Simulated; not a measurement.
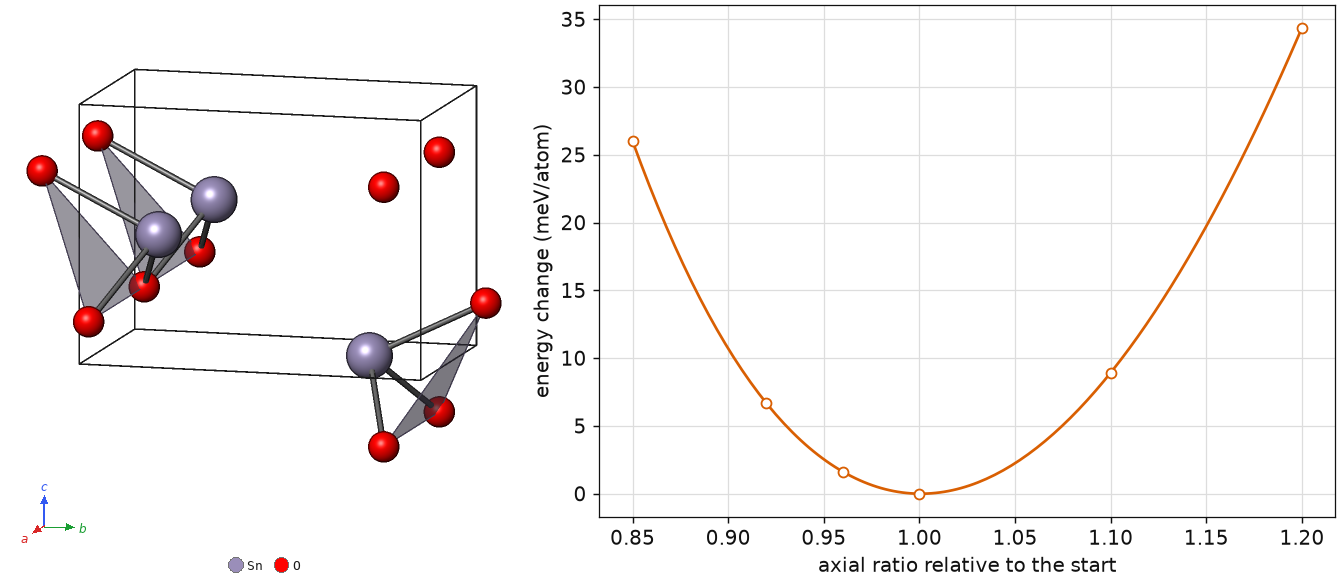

The picture above shows the energy change against relative axial ratio for SnO, space group Pmn2_1 (No. 31). The cell is drawn beside the plot.

The given structure:
```xyz
4
Lattice="3.3550 0.0000 0.0000 0.0000 5.6741 0.0000 0.0000 0.0000 4.2220" Properties=species:S:1:pos:R:3 pbc="T T T"
Sn    0.0000    1.3159    2.1665
Sn    1.6775    4.3582    0.0555
O     0.0000    5.0570    3.1110
O     1.6775    0.6171    1.0000
```

Method: deformation of a crystal at fixed volume, lengths along the axis scaled against those across it, fractional coordinates fixed, by plane-wave density functional theory with PAW datasets, free energies less that of the undisturbed cell, pressure positive in compression; scalar-relativistic. Level: PBE with D3(BJ), no spin polarisation.

| setting | value |
| --- | --- |
| wave cutoff | 420 eV |
| k mesh | 10×6×8 |
| occupations | Gaussian |
| smearing width | 0.05 eV |
| k shift | (0, 0, 0) (mesh steps) |
| start | as given |
| path | axial |
| axis direction | (0, 0, 1) (Cartesian unit vector) |

From this curve and the settings, what does the calculation give for the pressure and gap on the k mesh at the same points?

The pressure rises from −4.045 GPa at relative axial ratio 0.85 to 0.482 GPa at 1.20, and changes sign near 1.13. The gap on the k mesh stays open and runs from 1.303 eV at relative axial ratio 0.85 to 1.188 eV at 1.20, with its largest value, 1.423 eV, at 0.92.

```json
{"axial ratio relative to the start": "0.85", "pressure (GPa)": "-4.045", "gap on the k mesh (eV)": "1.303"}
{"axial ratio relative to the start": "0.92", "pressure (GPa)": "-2.592", "gap on the k mesh (eV)": "1.423"}
{"axial ratio relative to the start": "0.96", "pressure (GPa)": "-1.904", "gap on the k mesh (eV)": "1.383"}
{"axial ratio relative to the start": "1.00", "pressure (GPa)": "-1.313", "gap on the k mesh (eV)": "1.365"}
{"axial ratio relative to the start": "1.10", "pressure (GPa)": "-0.203", "gap on the k mesh (eV)": "1.304"}
{"axial ratio relative to the start": "1.20", "pressure (GPa)": "0.482", "gap on the k mesh (eV)": "1.188"}
```

Limits of the calculation: reference crystal is not relaxed; the atomic fractions, and in a volume scan the shape, are frozen while scaling, which makes layered, chain and framework solids too stiff.

Cost: 6 of the runs behind this (PBE+D3(BJ) single point; inputs of 4 atoms) took 14 to 15 s of wall time each (median 14 s), on one thread (processor not recorded). The program was a development build.
